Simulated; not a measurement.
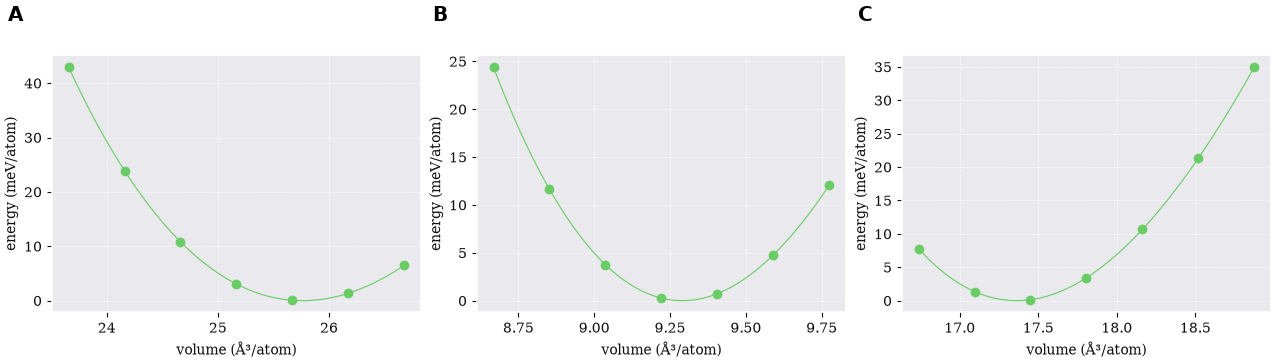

Each panel shows the energy against volume for one of these solids: Ag, P6_3/mmc (No. 194); InP, F-43m (No. 216); MgO, Fm-3m (No. 225).

Calculation: plane-wave DFT, no spin polarisation; energies at scaled volumes of the given cell, shape and fractions fixed, counted from the fit's minimum, third-order Birch-Murnaghan fit. Level: r2SCAN.

Question: Match the panels to the solids.

Answer: A is InP (energy from 0.07 meV/atom to 42.91 meV/atom, V0 25.76 Å³/atom, B0 68.4 GPa); B is MgO (energy from 0.27 meV/atom to 24.39 meV/atom, V0 9.29 Å³/atom, B0 167 GPa); C is Ag (energy from 0.14 meV/atom to 34.96 meV/atom, V0 17.36 Å³/atom, B0 102 GPa).

For Ag, limits of the calculation: the atomic fractions, and in a volume scan the shape, are frozen while scaling, which makes layered, chain and framework solids too stiff.

Run times: 3 timed runs behind this (r2SCAN equation of state; inputs of 2 atoms) needed 20 to 41 s of wall time each, on 1 to 2 threads of Intel Xeon at 2.3 GHz or Intel Xeon at 2.5 GHz (Skylake/Cascade Lake). The hosts were shared with other jobs. The program was a development build.
